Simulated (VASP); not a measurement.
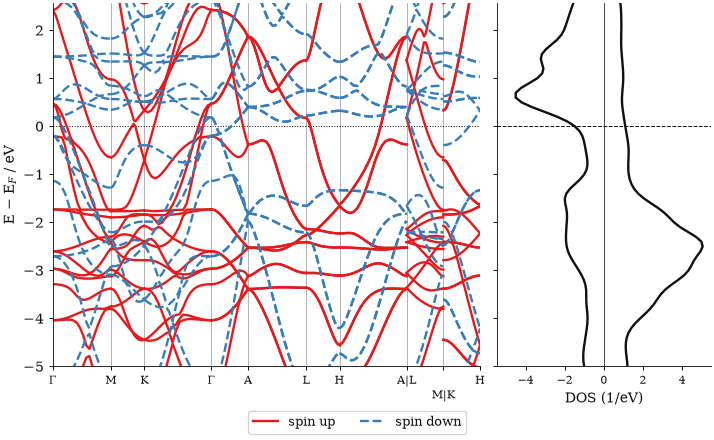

Band structure and density of states. Energies are counted from the Fermi level. Spin-down states are drawn negative. The DOS curve is built from the levels of the k mesh with Gaussians 0.55 eV wide, which also blur the band edges; ripples of that width can come from the mesh.

What lattice type does the k path imply?

A hexagonal (primitive) lattice: the path Γ–M–K–Γ–A–L–H–A|L–M|K–H runs through the special points of its Brillouin zone.

Calculation on NiAs-type MnSb, space group P6_3/mmc, 4 atoms in the cell; a = 4.096 Å, c = 5.599 Å (hexagonal axes).

Computed with VASP 6.6.1: PBE, VASP PAW PBE potentials, release 64 (Mn_pv, Sb), collinear spin, ferromagnetic start, no spin-orbit coupling, 12×12×8 k mesh, 520 eV cutoff, Methfessel-Paxton smearing of 0.2 eV.

Metal, semiconductor or insulator?

A metal: 3 spin-up and 2 spin-down bands cross the Fermi level along this path.

What do the unequal spin channels mean for the moment?

The two spin channels differ: the cell has a net moment of 6.4 μB, with spin up in the majority.

How spin-polarised are the states at the Fermi level?

At the Fermi level spin up gives about 1.1 and spin down about 1.6 states per eV, a polarisation (up − down)/(up + down) of about −0.2.

What is the density of states at the Fermi level?

The density of states at the Fermi level is about 2.7 per eV and cell (mean within 0.25 eV), or 0.68 per atom.

The run ends ferromagnetic, with 6.40 μB a cell. Spin-orbit coupling is left out, which matters for Sb. The magnetic state is the one that this start led to; another may lie lower. The cell was derived from a database entry in an earlier step, so it needn't be the measured one.

Cost: the PBE band structure behind this (4 atoms in its input) took 12 min on one MPI rank of Intel Xeon Platinum 8259CL (Skylake/Cascade Lake). Launch command: `mpirun -np 1 vasp_std > vasp.out`. The host was shared with other jobs.
